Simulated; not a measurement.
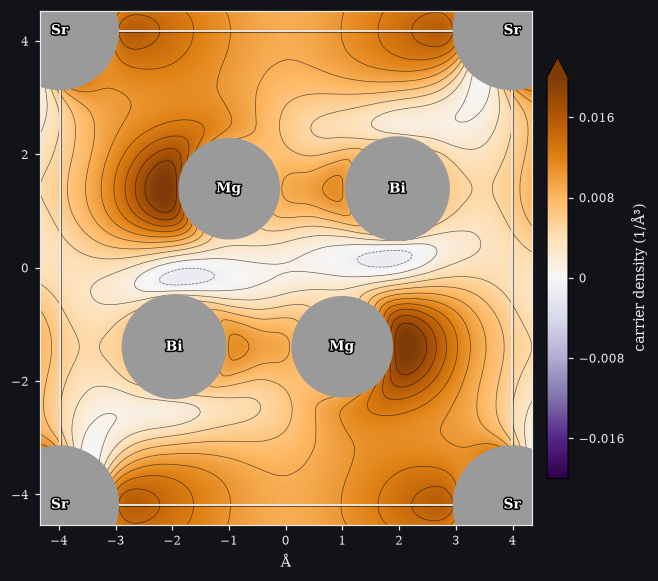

The picture shows: SrMg$_{2}$Bi$_{2}$. Where the extra electron sits when 0.1 electron is added to the 5-atom cell of the calculation (uniform compensating background, atoms fixed); the change of density for each carrier, counted positive where the carrier is: a map on the (110) plane of the conventional cell, with grey discs over the atomic cores. Cores are masked to 1.0 Å (Sr), 0.9 Å (Mg) and 0.9 Å (Bi).

Space group P-3m1. The cell comes from a database of computed structures, not from a measurement.

These are results of DFT PBE, scalar-relativistic, plane waves, PAW, not measurements.

In a PAW calculation such maps are meaningful between the atoms, not at the nuclei.

Describe the change of density.

Summed over atomic cells sized by the Bader volumes, the added electron divides as Bi about 75 %, Sr about 15 % and Mg about 10 %; these cells fill 15 % (Sr), 10 % (Mg) and 75 % (Bi) of the volume, so no element is strongly preferred.
Over the whole cell, outside the cores, it is densest 1.2 Å from a magnesium nucleus.
The counter-flow of charge adds up to under 0.1 e for each carrier.
These are shares of the net change, screening included; the states that take the carrier can be more concentrated.

Timing: of two timed runs behind this (inputs of 5 atoms), the shorter took 38 s of wall time and the longer 40 s, on 2 threads of Arm Neoverse N1. Launch command: `dft run input.yaml --threads 2 --pin off --max-ram 4096MiB --backend cpu --events-out ev --progress --plain --runs-dir out`. The hosts were shared, so the times are rough. The program was a development build.
